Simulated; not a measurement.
**Geometry relaxation of HfTe₃ (part 1 of 2)**

- system: HfTe₃ (P2₁/m, 8 atoms in the cell)
- method: DFT PBEsol, scalar-relativistic, plane waves, PAW, no spin polarisation

The structure derives from a Materials Project entry. Figures and captions count atoms from 1; the log counts them from 0 in places.

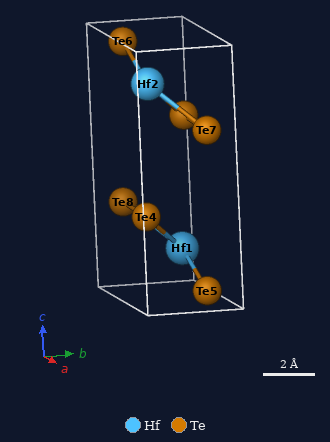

Figure 1. The starting structure (ball-and-stick view of the cell of the calculation, seen slightly off an axis; atoms are numbered from 1 in the order of the input). An atom can appear more than once, as a periodic image. Near neighbours in the periodic cell (some may lie outside the picture): Hf has 8 Te at 2.93 to 3.19 Å; Te has 2 Hf at 2.95 to 2.97 Å and 2 Te at 2.77 to 3.18 Å; Te has 4 Hf at 2.93 to 3.19 Å.

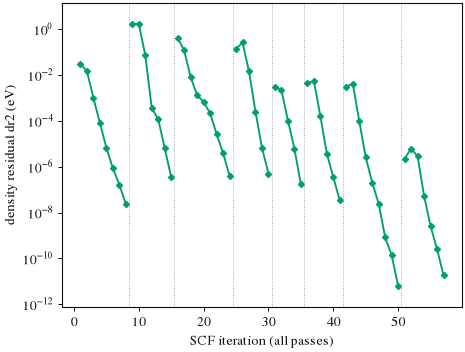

Figure 2. Convergence of the self-consistent field: density residual dr2 against the SCF iteration. The dotted lines part the SCF passes of the relaxation: geometry steps, rejected trials and re-solves on a re-selected basis. The 8 passes take 5 to 9 iterations each, 57 in all.

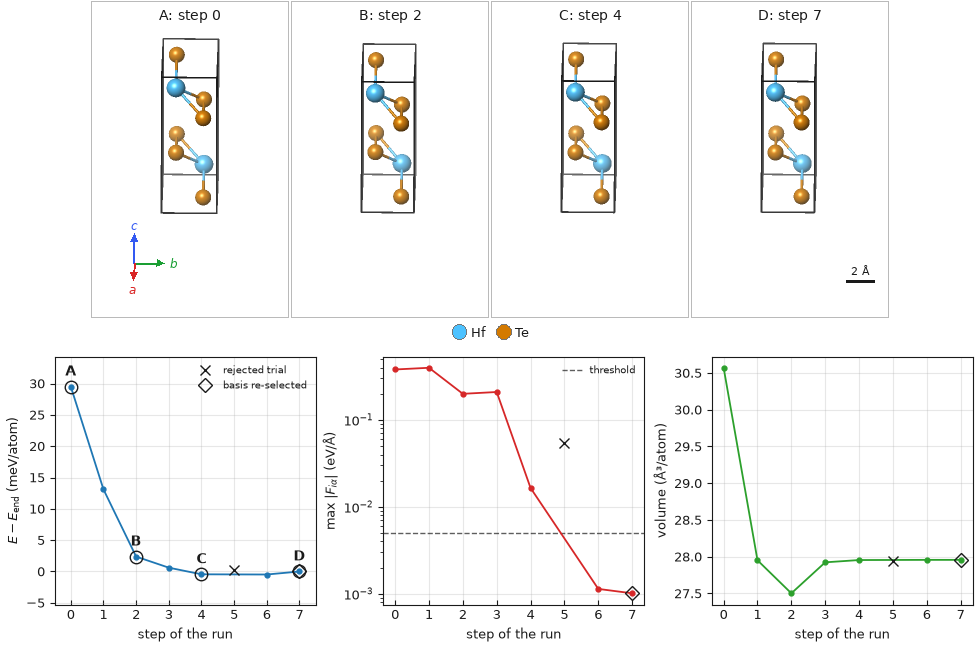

Figure 3. Frames of the relaxation (ball-and-stick view of the cell of the calculation, seen at an oblique angle) above the curves, on which the letters mark them (the first geometry is step 0 here and step 1 in the log).

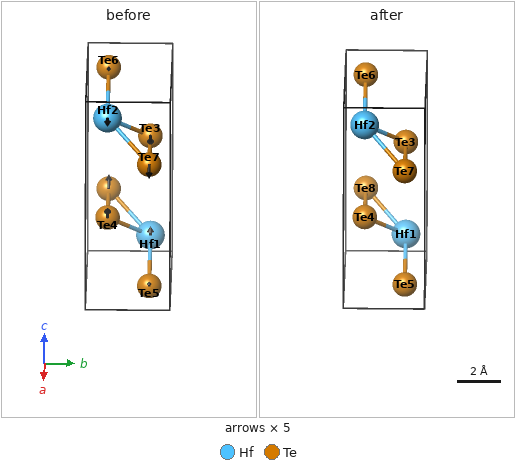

Figure 4. Before (left) and after (right) the relaxation, at one scale (ball-and-stick view of the cell of the calculation, seen at an oblique angle). The black arrows give the displacements (without the part carried along by the change of the cell), magnified 5 times. The largest moves relative to the cell, 0.14 Å, are those of Te7 and Te8. By element the largest moves are Te 0.14 Å, Hf 0.09 Å. Cell: a 5.947 → 5.857 Å (−1.5 %), b 3.985 → 3.827 Å (−3.9 %), c 10.419 → 10.064 Å (−3.4 %), β 97.8° → 97.5°. Volume −8.6 %. Distances before and after: Te3–Te7 3.181 → 2.987 Å, Hf1–Te8 2.971 → 2.920 Å, Hf1–Te5 3.189 → 3.147 Å, Hf1–Te4 2.949 → 2.908 Å. Among the angles that change: Hf1–Te6–Hf1 85.6° → 81.7°, Hf1–Te4–Hf1 85.0° → 82.3°, Hf1–Te8–Hf1 84.2° → 81.9°. The space group stays P2_1/m (No. 11). Over 6 geometry steps the energy falls by 30.0 meV per atom. Largest force component: 0.38 eV/Å at the start, 0.001 eV/Å at the end. The pressure goes from −2.18 to −0.01 GPa. The line search rejected the trial step at point 5 (counted from 0) and went back. A last SCF at the same geometry on a re-selected plane-wave basis shifts the energy by +0.5 meV per atom. (Atoms are counted from 1 in the order of the input.)

The input and output of the run follow.

Input file:
```yaml
crystal:
  lattice:
    - [5.9467529013, 0.0, 0.0]
    - [0.0, 3.98450764, 0.0]
    - [-1.4191061618, 0.0, 10.3215976406]
  atoms:
    - { symbol: Hf, position: [0.28725492, 0.75, 0.15902537] }
    - { symbol: Hf, position: [0.71274508, 0.25, 0.84097463] }
    - { symbol: Te, position: [0.43864888, 0.75, 0.6799736] }
    - { symbol: Te, position: [0.56135112, 0.25, 0.3200264] }
    - { symbol: Te, position: [0.76262379, 0.75, 0.04952963] }
    - { symbol: Te, position: [0.23737621, 0.25, 0.95047037] }
    - { symbol: Te, position: [0.9023559, 0.75, 0.67332927] }
    - { symbol: Te, position: [0.0976441, 0.25, 0.32667073] }
basis:
  ecutwfc: 420
kpoints:
  mp_grid: { grid: [6, 10, 4] }
hamiltonian:
  xc: pbesol
scf:
  occupations: { method: gaussian, width: 0.1 }
output:
  forces: true
  stress: true
  eigenvalues: true
relax:
  adjacent_minimum: "off"
  f_tol: 0.005
  max_steps: 80
  cell: { stress_tol: 0.05 }
```

Run as:
```bash
dft run input.yaml --threads 2 --pin off --max-ram 5120MiB --backend cpu --events-out ev --progress --plain --runs-dir out
```

What the program printed:
```
Engine: dft, aarch64-unknown-linux-gnu
Pseudopotentials: kind: paw
Pseudopotential: Hf, paw, valence charge 26, recommended cutoff 420 eV (normal), Hf.paw
Pseudopotential: Te, paw, valence charge 16, recommended cutoff 420 eV (normal), Te.paw
Functional definition: PBEsol
  exchange = pbesol_x
  correlation = pbesol_c
Crystal: 8 atoms, lattice volume = 244.569 Å³
Basis set: ecut = 420 eV, 4763 PW (Γ), exchange–correlation on 80×54×144 points (8 copies of the dense FFT grid, shifted against one another)
Bands: 89, of which v1, the nominal top of the filled ones, is band 74 counted from 1 (73 counted from 0)
Symmetry: 4 space group operations
Space group: P21/m (ITA 11), of the structure as read, at distance tolerance 6.3e-5 Å
k-points: 84 of 240
Non-local potential: Hf, projectors of the file, l = 0: 3, l = 1: 2, l = 2: 2, l = 3: 3
Non-local potential: Te, projectors of the file, l = 0: 2, l = 1: 2, l = 2: 2, l = 3: 2
PAW form: soft (Blöchl's): semilocal exchange-correlation on the pseudo side does not see the compensation charge
PAW frozen core: Hf, regenerated for the run's functional, and the local potential with it (the file was generated under x = pbe(κ = 0.804, μ = 0.2195149727645171), c = pbe(β = 0.06672455060314922))
PAW frozen core: Te, regenerated for the run's functional, and the local potential with it (the file was generated under x = pbe(κ = 0.804, μ = 0.2195149727645171), c = pbe(β = 0.06672455060314922))
PAW one-centre angular grid: Hf, 590 points (default); XC on 64 Gauss nodes
PAW one-centre angular grid: Te, 590 points (default); XC on 64 Gauss nodes
Initial density: superposition of atomic densities (neutral atoms: chi_scale 0, normalization atom), corrected by the library's trained network
Initial wavefunctions: pseudopotential atomic-orbital guess
Functional: x = pbesol(κ = 0.804, μ = 0.12345679012345678), c = pbesol(β = 0.046)
SCF iter   1: F=—  HF=-72610.033708 eV  |F-HF|=—  |Δ(HF+E_count)|=         —  Δρ=3.29e-3  dr2=3.14e-2  ethr=1.77e-3  ⟨swp⟩=6.1  Hψ=27438  notcnv=0  defer=22
preconditioner: auto → LDOS  [metal: Δε(μ)=0.003 eV  Ē_g=10.961 eV  σ=0.100 eV  W_gap=0.02  n_scr=64 (ndim 8)  ℏωp=20.1 eV  f_vac=0.078  D(μ)=4.03/eV (n_scr^D=20)  β→1.0]
SCF iter   2: F=—  HF=-72610.037456 eV  |F-HF|=—  |Δ(HF+E_count)|=   3.75e-3  Δρ=1.55e-3  dr2=1.49e-2  ethr=2.12e-5  ⟨swp⟩=2.0  Hψ=14946  notcnv=0  defer=326
SCF iter   3: F=—  HF=-72610.033926 eV  |F-HF|=—  |Δ(HF+E_count)|=   3.53e-3  Δρ=4.64e-4  dr2=1.03e-3  ethr=1.01e-5  ⟨swp⟩=2.0  Hψ=12882  notcnv=0  defer=326
SCF iter   4: F=—  HF=-72610.033794 eV  |F-HF|=—  |Δ(HF+E_count)|=   1.32e-4  Δρ=1.49e-4  dr2=8.14e-5  ethr=6.95e-7  ⟨swp⟩=2.0  Hψ=12878  notcnv=0  defer=326
SCF iter   5: F=—  HF=-72610.033832 eV  |F-HF|=—  |Δ(HF+E_count)|=   3.85e-5  Δρ=4.52e-5  dr2=6.88e-6  ethr=5.50e-8  ⟨swp⟩=2.0  Hψ=13053  notcnv=0  defer=326
SCF iter   6: F=—  HF=-72610.033832 eV  |F-HF|=—  |Δ(HF+E_count)|=   1.89e-7  Δρ=1.80e-5  dr2=8.73e-7  ethr=4.65e-9  ⟨swp⟩=2.0  Hψ=13051  notcnv=0  defer=326
SCF iter   7: F=—  HF=-72610.033832 eV  |F-HF|=—  |Δ(HF+E_count)|=   2.90e-7  Δρ=7.84e-6  dr2=1.66e-7  ethr=5.90e-10  ⟨swp⟩=2.0  Hψ=13001  notcnv=0  defer=326
SCF iter   8: F=-72610.033832 eV  HF=-72610.033832 eV  |F-HF|=9.84e-9  |Δ(HF+E_count)|=   5.06e-8  Δρ=2.28e-6  dr2=2.44e-8  ethr=6.76e-11  ⟨swp⟩=10.5  Hψ=31950  notcnv=0
SCF 1 converged in 8 iterations: F = -72610.033832 eV  dr2 = 2.44e-8
  greatest PAW one-centre occupation: 0.998 electrons in one spin orbital (limit 2), on the Te atom at site 3 (counted from 0), in its partial waves of l = 2
relax step   1: F+E_penalty+E_count = -72610.03383238 eV  Δ(F+E_penalty+E_count) = +0.000e0 eV  max|allowed force component| = 3.803e-1 eV/Å  Δτ_max = 0.0000 Å  P = -2.182 GPa  Ω = 244.569 Å³  (8 SCF iters, dr2 threshold 1.00e-7 eV, accepted)
Crystal: 8 atoms, lattice volume = 223.615 Å³
Basis set: ecut = 420 eV, 4391 PW (Γ), exchange–correlation on 80×54×144 points (8 copies of the dense FFT grid, shifted against one another)
Initial density: handed on by an earlier stage of this run
Initial wavefunctions: those handed on with the density
iter 1 solved again at ethr=1.11e-3 eV; its pass at ethr=3.10e-3 eV (dr2=1.65e0 eV) is discarded
SCF iter   1: F=—  HF=-72610.419642 eV  |F-HF|=—  |Δ(HF+E_count)|=         —  Δρ=1.25e-2  dr2=1.66e0  ethr=1.11e-3  ⟨swp⟩=1.7  Hψ=32736  notcnv=0
preconditioner: auto → LDOS  [metal: Δε(μ)=0.009 eV  Ē_g=11.233 eV  σ=0.100 eV  W_gap=0.05  n_scr=64 (ndim 8)  ℏωp=21.1 eV  f_vac=0.044  D(μ)=2.95/eV (n_scr^D=12)  β→1.0]
SCF iter   2: F=—  HF=-72610.485145 eV  |F-HF|=—  |Δ(HF+E_count)|=   6.55e-2  Δρ=1.32e-2  dr2=1.72e0  ethr=1.11e-3  ⟨swp⟩=4.2  Hψ=17117  notcnv=0  defer=34
SCF iter   3: F=—  HF=-72610.175446 eV  |F-HF|=—  |Δ(HF+E_count)|=   3.10e-1  Δρ=2.73e-3  dr2=7.45e-2  ethr=1.11e-3  ⟨swp⟩=3.0  Hψ=10213  notcnv=0  defer=469
SCF iter   4: F=—  HF=-72610.165083 eV  |F-HF|=—  |Δ(HF+E_count)|=   1.04e-2  Δρ=4.49e-4  dr2=3.68e-4  ethr=5.03e-5  ⟨swp⟩=2.0  Hψ=8319  notcnv=0  defer=470
SCF iter   5: F=—  HF=-72610.165217 eV  |F-HF|=—  |Δ(HF+E_count)|=   1.35e-4  Δρ=2.32e-4  dr2=1.18e-4  ethr=2.48e-7  ⟨swp⟩=2.3  Hψ=13925  notcnv=0  defer=479
SCF iter   6: F=—  HF=-72610.165093 eV  |F-HF|=—  |Δ(HF+E_count)|=   1.25e-4  Δρ=6.50e-5  dr2=6.61e-6  ethr=7.99e-8  ⟨swp⟩=2.0  Hψ=13095  notcnv=0  defer=479
SCF iter   7: F=-72610.165092 eV  HF=-72610.165092 eV  |F-HF|=4.38e-7  |Δ(HF+E_count)|=   5.34e-7  Δρ=1.11e-5  dr2=3.48e-7  ethr=5.41e-10  ⟨swp⟩=11.5  Hψ=43470  notcnv=0
SCF 2 converged in 7 iterations: F = -72610.165092 eV  dr2 = 3.48e-7
  greatest PAW one-centre occupation: 0.999 electrons in one spin orbital (limit 2), on the Te atom at site 3 (counted from 0), in its partial waves of l = 2
relax step   2: F+E_penalty+E_count = -72610.16509194 eV  Δ(F+E_penalty+E_count) = -1.313e-1 eV  max|allowed force component| = 3.978e-1 eV/Å  Δτ_max = 0.0982 Å  P = +1.970 GPa  Ω = 223.615 Å³  energy of the carried Pulay correction = +4.263e-3 eV  (7 SCF iters, dr2 threshold 8.00e-7 eV, accepted)
Crystal: 8 atoms, lattice volume = 220.019 Å³
Basis set: ecut = 420 eV, 4297 PW (Γ), exchange–correlation on 80×54×144 points (8 copies of the dense FFT grid, shifted against one another)
iter 1 solved again at ethr=2.74e-4 eV; its pass at ethr=3.10e-3 eV (dr2=4.06e-1 eV) is discarded
SCF iter   1: F=—  HF=-72610.375042 eV  |F-HF|=—  |Δ(HF+E_count)|=         —  Δρ=1.25e-2  dr2=4.10e-1  ethr=2.74e-4  ⟨swp⟩=1.5  Hψ=37376  notcnv=0
preconditioner: auto → Kerker (q_TF=auto, 2.554 Å⁻¹)  [metal: Δε(μ)=0.018 eV  Ē_g=11.124 eV  σ=0.100 eV  W_gap=0.10  n_scr=64 (ndim 8)  ℏωp=21.2 eV  f_vac=0.007  D(μ)=2.75/eV (n_scr^D=10)]
SCF iter   2: F=—  HF=-72610.283203 eV  |F-HF|=—  |Δ(HF+E_count)|=   9.18e-2  Δρ=6.10e-3  dr2=1.19e-1  ethr=2.74e-4  ⟨swp⟩=3.0  Hψ=14744  notcnv=0
SCF iter   3: F=—  HF=-72610.252962 eV  |F-HF|=—  |Δ(HF+E_count)|=   3.02e-2  Δρ=1.25e-3  dr2=8.12e-3  ethr=8.02e-5  ⟨swp⟩=2.1  Hψ=14776  notcnv=0
SCF iter   4: F=—  HF=-72610.251597 eV  |F-HF|=—  |Δ(HF+E_count)|=   1.37e-3  Δρ=5.15e-4  dr2=1.34e-3  ethr=5.49e-6  ⟨swp⟩=2.0  Hψ=10448  notcnv=0
SCF iter   5: F=—  HF=-72610.251088 eV  |F-HF|=—  |Δ(HF+E_count)|=   5.10e-4  Δρ=3.34e-4  dr2=6.68e-4  ethr=9.07e-7  ⟨swp⟩=2.0  Hψ=13696  notcnv=0
SCF iter   6: F=—  HF=-72610.250972 eV  |F-HF|=—  |Δ(HF+E_count)|=   1.16e-4  Δρ=1.55e-4  dr2=2.16e-4  ethr=4.51e-7  ⟨swp⟩=2.0  Hψ=9035  notcnv=0
SCF iter   7: F=—  HF=-72610.250944 eV  |F-HF|=—  |Δ(HF+E_count)|=   2.78e-5  Δρ=4.44e-5  dr2=2.71e-5  ethr=1.46e-7  ⟨swp⟩=2.0  Hψ=8803  notcnv=0
SCF iter   8: F=—  HF=-72610.250942 eV  |F-HF|=—  |Δ(HF+E_count)|=   2.35e-6  Δρ=1.44e-5  dr2=3.97e-6  ethr=1.83e-8  ⟨swp⟩=2.0  Hψ=8549  notcnv=0
SCF iter   9: F=-72610.250941 eV  HF=-72610.250941 eV  |F-HF|=3.46e-7  |Δ(HF+E_count)|=   6.03e-7  Δρ=6.37e-6  dr2=4.11e-7  ethr=5.41e-10  ⟨swp⟩=7.2  Hψ=34155  notcnv=0
SCF 3 converged in 9 iterations: F = -72610.250941 eV  dr2 = 4.11e-7
relax step   3: F+E_penalty+E_count = -72610.25094080 eV  Δ(F+E_penalty+E_count) = -8.585e-2 eV  max|allowed force component| = 1.996e-1 eV/Å  Δτ_max = 0.1940 Å  P = +0.244 GPa  Ω = 220.019 Å³  energy of the carried Pulay correction = +5.062e-3 eV  (9 SCF iters, dr2 threshold 8.00e-7 eV, accepted)
Crystal: 8 atoms, lattice volume = 223.390 Å³
Basis set: ecut = 420 eV, 4379 PW (Γ), exchange–correlation on 80×54×144 points (8 copies of the dense FFT grid, shifted against one another)
iter 1 solved again at ethr=9.15e-5 eV; its pass at ethr=3.10e-3 eV (dr2=1.35e-1 eV) is discarded
SCF iter   1: F=—  HF=-72610.289848 eV  |F-HF|=—  |Δ(HF+E_count)|=         —  Δρ=4.46e-3  dr2=1.36e-1  ethr=9.15e-5  ⟨swp⟩=1.8  Hψ=36070  notcnv=0
preconditioner: auto → LDOS  [metal: Δε(μ)=0.034 eV  Ē_g=11.087 eV  σ=0.100 eV  W_gap=0.19  n_scr=64 (ndim 8)  ℏωp=21.1 eV  f_vac=0.015  D(μ)=2.57/eV (n_scr^D=10)  β→1.0]
SCF iter   2: F=—  HF=-72610.314039 eV  |F-HF|=—  |Δ(HF+E_count)|=   2.42e-2  Δρ=5.44e-3  dr2=2.64e-1  ethr=9.15e-5  ⟨swp⟩=3.0  Hψ=15837  notcnv=0
SCF iter   3: F=—  HF=-72610.267764 eV  |F-HF|=—  |Δ(HF+E_count)|=   4.63e-2  Δρ=1.40e-3  dr2=1.45e-2  ethr=9.15e-5  ⟨swp⟩=2.0  Hψ=14281  notcnv=0
SCF iter   4: F=—  HF=-72610.265087 eV  |F-HF|=—  |Δ(HF+E_count)|=   2.68e-3  Δρ=2.49e-4  dr2=2.52e-4  ethr=9.77e-6  ⟨swp⟩=2.0  Hψ=13100  notcnv=0
SCF iter   5: F=—  HF=-72610.265063 eV  |F-HF|=—  |Δ(HF+E_count)|=   2.46e-5  Δρ=4.33e-5  dr2=6.78e-6  ethr=1.70e-7  ⟨swp⟩=2.0  Hψ=13536  notcnv=0
SCF iter   6: F=-72610.265061 eV  HF=-72610.265062 eV  |F-HF|=3.16e-7  |Δ(HF+E_count)|=   1.02e-6  Δρ=1.43e-5  dr2=5.07e-7  ethr=5.41e-10  ⟨swp⟩=9.0  Hψ=37479  notcnv=0
SCF 4 converged in 6 iterations: F = -72610.265061 eV  dr2 = 5.07e-7
relax step   4: F+E_penalty+E_count = -72610.26506142 eV  Δ(F+E_penalty+E_count) = -1.412e-2 eV  max|allowed force component| = 2.095e-1 eV/Å  Δτ_max = 0.0906 Å  P = -0.114 GPa  Ω = 223.390 Å³  energy of the carried Pulay correction = +4.312e-3 eV  (6 SCF iters, dr2 threshold 8.00e-7 eV, accepted)
Crystal: 8 atoms, lattice volume = 223.639 Å³
Basis set: ecut = 420 eV, 4383 PW (Γ), exchange–correlation on 80×54×144 points (8 copies of the dense FFT grid, shifted against one another)
iter 1 solved again at ethr=2.13e-6 eV; its pass at ethr=3.10e-3 eV (dr2=3.15e-3 eV) is discarded
SCF iter   1: F=—  HF=-72610.274268 eV  |F-HF|=—  |Δ(HF+E_count)|=         —  Δρ=1.15e-3  dr2=3.13e-3  ethr=2.13e-6  ⟨swp⟩=2.1  Hψ=31812  notcnv=0
preconditioner: auto → LDOS  [metal: Δε(μ)=0.023 eV  Ē_g=11.105 eV  σ=0.100 eV  W_gap=0.13  n_scr=64 (ndim 8)  ℏωp=21.1 eV  f_vac=0.015  D(μ)=2.67/eV (n_scr^D=10)  β→1.0]
SCF iter   2: F=—  HF=-72610.274234 eV  |F-HF|=—  |Δ(HF+E_count)|=   3.46e-5  Δρ=8.14e-4  dr2=2.26e-3  ethr=2.12e-6  ⟨swp⟩=2.0  Hψ=13539  notcnv=0
SCF iter   3: F=—  HF=-72610.273514 eV  |F-HF|=—  |Δ(HF+E_count)|=   7.20e-4  Δρ=1.61e-4  dr2=1.04e-4  ethr=1.53e-6  ⟨swp⟩=2.0  Hψ=13532  notcnv=0
SCF iter   4: F=—  HF=-72610.273536 eV  |F-HF|=—  |Δ(HF+E_count)|=   2.17e-5  Δρ=4.02e-5  dr2=6.26e-6  ethr=7.03e-8  ⟨swp⟩=2.0  Hψ=13537  notcnv=0
SCF iter   5: F=-72610.273535 eV  HF=-72610.273535 eV  |F-HF|=4.86e-8  |Δ(HF+E_count)|=   9.29e-7  Δρ=1.05e-5  dr2=1.71e-7  ethr=5.41e-10  ⟨swp⟩=7.9  Hψ=35191  notcnv=0
SCF 5 converged in 5 iterations: F = -72610.273535 eV  dr2 = 1.71e-7
relax step   5: F+E_penalty+E_count = -72610.27353468 eV  Δ(F+E_penalty+E_count) = -8.473e-3 eV  max|allowed force component| = 1.649e-2 eV/Å  Δτ_max = 0.0265 Å  P = +0.065 GPa  Ω = 223.639 Å³  energy of the carried Pulay correction = +4.257e-3 eV  (5 SCF iters, dr2 threshold 8.00e-7 eV, accepted)
Crystal: 8 atoms, lattice volume = 223.538 Å³
Basis set: ecut = 420 eV, 4387 PW (Γ), exchange–correlation on 80×54×144 points (8 copies of the dense FFT grid, shifted against one another)
iter 1 solved again at ethr=2.81e-6 eV; its pass at ethr=3.10e-3 eV (dr2=4.15e-3 eV) is discarded
SCF iter   1: F=—  HF=-72610.269511 eV  |F-HF|=—  |Δ(HF+E_count)|=         —  Δρ=1.16e-3  dr2=4.29e-3  ethr=2.81e-6  ⟨swp⟩=2.1  Hψ=38155  notcnv=0
preconditioner: auto → LDOS  [metal: Δε(μ)=0.030 eV  Ē_g=11.084 eV  σ=0.100 eV  W_gap=0.17  n_scr=64 (ndim 8)  ℏωp=21.1 eV  f_vac=0.013  D(μ)=2.49/eV (n_scr^D=10)  β→1.0]
SCF iter   2: F=—  HF=-72610.269603 eV  |F-HF|=—  |Δ(HF+E_count)|=   9.15e-5  Δρ=1.00e-3  dr2=5.61e-3  ethr=2.81e-6  ⟨swp⟩=2.0  Hψ=13546  notcnv=0
SCF iter   3: F=—  HF=-72610.268238 eV  |F-HF|=—  |Δ(HF+E_count)|=   1.36e-3  Δρ=1.52e-4  dr2=1.68e-4  ethr=2.81e-6  ⟨swp⟩=2.0  Hψ=13532  notcnv=0
SCF iter   4: F=—  HF=-72610.268209 eV  |F-HF|=—  |Δ(HF+E_count)|=   2.88e-5  Δρ=4.46e-5  dr2=3.74e-6  ethr=1.13e-7  ⟨swp⟩=2.0  Hψ=13527  notcnv=0
SCF iter   5: F=—  HF=-72610.268270 eV  |F-HF|=—  |Δ(HF+E_count)|=   6.10e-5  Δρ=1.34e-5  dr2=3.50e-7  ethr=2.53e-9  ⟨swp⟩=2.0  Hψ=13547  notcnv=0
SCF iter   6: F=-72610.268270 eV  HF=-72610.268270 eV  |F-HF|=1.96e-8  |Δ(HF+E_count)|=   3.69e-8  Δρ=4.20e-6  dr2=3.44e-8  ethr=7.92e-11  ⟨swp⟩=7.2  Hψ=33951  notcnv=0
SCF 6 converged in 6 iterations: F = -72610.268270 eV  dr2 = 3.44e-8
relax step   6: F+E_penalty+E_count = -72610.26827020 eV  Δ(F+E_penalty+E_count) = +5.264e-3 eV  max|allowed force component| = 5.373e-2 eV/Å  Δτ_max = 0.0124 Å  P = -0.255 GPa  Ω = 223.538 Å³  energy of the carried Pulay correction = +4.279e-3 eV  (6 SCF iters, dr2 threshold 1.17e-7 eV, rejected (line search))
Crystal: 8 atoms, lattice volume = 223.658 Å³
iter 1 solved again at ethr=2.12e-6 eV; its pass at ethr=3.10e-3 eV (dr2=3.14e-3 eV) is discarded
```

Cost: the PBEsol cell relaxation behind this (8 atoms in its input) took 8.7 min (wall time) on 2 threads of Arm Neoverse V1, with a peak memory of 1.4 GiB. The host was shared, and the program was a development build.
